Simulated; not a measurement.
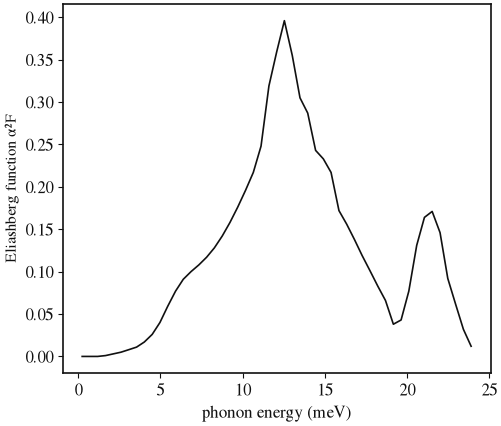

The picture above shows the Eliashberg function α²F against phonon energy.

How it was computed, with an electronic-structure code: plane-wave density functional theory, PAW datasets, Methfessel-Paxton smearing 0.2 eV: Eliashberg function alpha2F from a displaced supercell, averaged over each step of the axis. Level: PBEsol, no spin polarisation.

Question: For which of these solids was it computed?
A. NbIr, P4/mmm (No. 123), 15.6 Å³/atom
B. ZrC, Fm-3m (No. 225), 12.7 Å³/atom
C. Pt, Fm-3m (No. 225), 15.0 Å³/atom

Answer: C, Pt: Eliashberg function α²F from 0.000 to 0.396. The others give: NbIr, Eliashberg function α²F from 0.000 to 0.448; ZrC, Eliashberg function α²F from 0.000 to 0.541.

For NbIr, limits of the calculation: no spin-orbit coupling, which matters for these elements; not converged in the fine mesh; small supercell, couplings not converged in it.

For Pt, limits of the calculation: no spin-orbit coupling, which matters for these elements; not converged in the fine mesh; small supercell, couplings not converged in it.

For ZrC, limits of the calculation: not converged in the fine mesh; small supercell, couplings not converged in it.

Timing: 3 timed runs behind this (PBEsol phonon) needed 40 s to 2.6 min of wall time each, on 8 threads of various AMD EPYC, Arm Neoverse and Intel Xeon processors. Launch command: `dft run input.yaml --threads 8 --pin off --max-ram 15360MiB --backend cpu --events-out ev --progress --plain --runs-dir out`. The hosts were shared with other jobs. The program was a development build.
